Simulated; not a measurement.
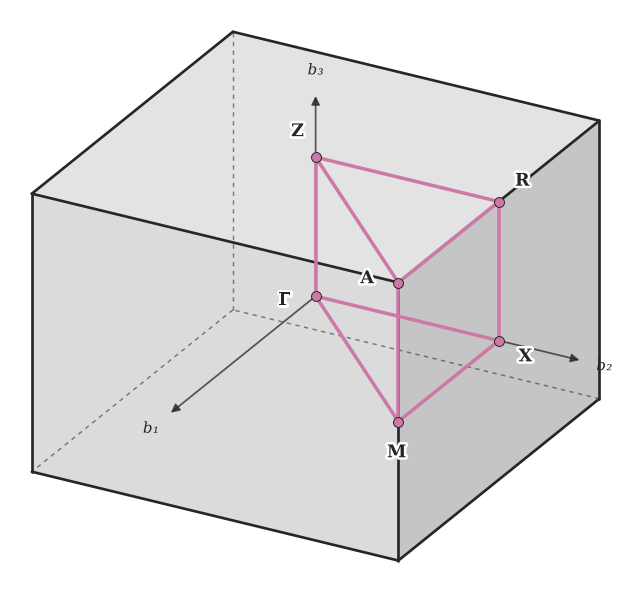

Crystal: ZrTi, the input geometry of an electronic-structure calculation (not necessarily at equilibrium). The first Brillouin zone and its special points. All values are computed from the atomic coordinates in the standard setting (tolerance 0.002 Å).

Space group No. 123, P4/mmm; a = 3.112 Å, b = 3.112 Å, c = 4.198 Å, α = 90.00°, β = 90.00°, γ = 90.00°.

Labels and path follow the convention of Hinuma et al. (2017), as computed by seekpath; the arrows show the directions of the reciprocal primitive vectors b₁, b₂, b₃, in which coordinates are given; lengths include the factor 2π.

List the special points with their coordinates and distances from Γ.

```json
{"point": "Γ", "k₁": "0", "k₂": "0", "k₃": "0", "length of k (1/Å)": "0.000"}
{"point": "Z", "k₁": "0", "k₂": "0", "k₃": "1/2", "length of k (1/Å)": "0.748"}
{"point": "M", "k₁": "1/2", "k₂": "1/2", "k₃": "0", "length of k (1/Å)": "1.428"}
{"point": "A", "k₁": "1/2", "k₂": "1/2", "k₃": "1/2", "length of k (1/Å)": "1.612"}
{"point": "R", "k₁": "0", "k₂": "1/2", "k₃": "1/2", "length of k (1/Å)": "1.257"}
{"point": "X", "k₁": "0", "k₂": "1/2", "k₃": "0", "length of k (1/Å)": "1.010"}
```

What is the zone's volume?

(2π)³ over the primitive cell's volume of 40.65 Å³: 6.1 Å⁻³.

Timing: the LDA single point behind this (2 atoms in its input) took 16 s of wall time on one thread (processor not recorded). Command: `dft run input.yaml --threads 1 --pin off --max-ram 1228MiB --backend cpu --events-out ev --progress --plain --runs-dir out`. The program was a development build.
